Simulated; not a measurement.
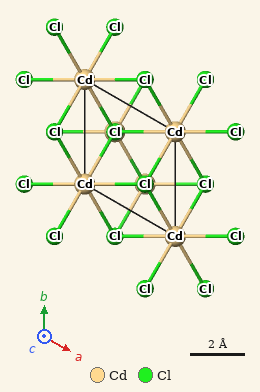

This is the input geometry for a relaxation of a crystal of CdCl2 (a generated structure, set up in R-3m). Style: ball-and-stick. Shown: the conventional cell (3 times the calculation's cell), along the c axis. Lengths and directions refer to the drawn axes.

Case: Mn → Cd on all its sites, cell and atoms relaxed.

The calculation used an electronic-structure code, DFT PBE+D3(BJ), scalar-relativistic, plane waves, PAW.

Input
```yaml
crystal:
  lattice:
    - [1.9398778098, 1.1199889757, 5.920129458]
    - [-1.9398778098, 1.1199889757, 5.920129458]
    - [0.0, -2.2399779514, 5.920129458]
  atoms:
    - { symbol: Cd, position: [0.0, 0.0, 0.0] }
    - { symbol: Cl, position: [0.2528848062, 0.2528848062, 0.2528848062] }
    - { symbol: Cl, position: [0.7471151938, 0.7471151938, 0.7471151938] }
basis:
  ecutwfc: 420
kpoints:
  mp_grid: { grid: [9, 9, 9] }
hamiltonian:
  xc: pbe
  dispersion: d3bj
scf:
  occupations: { method: gaussian, width: 0.02 }
output:
  forces: true
  stress: true
  eigenvalues: true
relax:
  adjacent_minimum: "off"
  f_tol: 0.01
  max_steps: 60
  cell: { stress_tol: 0.1 }
```

> What does the optimiser find from here?

The largest moves relative to the cell, 0.024 Å, are those of Cl2 and Cl3. Cl3 goes along +c. Cd stays in place. The volume changes by −2.0 %, with a = b 3.880 → 3.853 Å (−0.7 %), c 17.760 → 17.642 Å (−0.7 %). Near-neighbour distances that change, for instance: Cd1–Cl2 2.657 → 2.652 Å. The space group stays R-3m (No. 166). The energy falls by 2.4 meV per cell of the calculation in 2 accepted moves (3 points after the start). The largest force component goes from 0.03 to 0.0034 eV/Å. Pressure: −0.32 GPa at the start and 0.01 GPa at the end. At 1 point the geometry stayed and the basis and grid were re-selected for the new cell (energy shift of 0.3 meV per cell of the calculation at most each time).

The PBE+D3(BJ) cell relaxation behind this (3 atoms in its input) took 17 s of wall time on one thread (processor not recorded). The program was a development build.
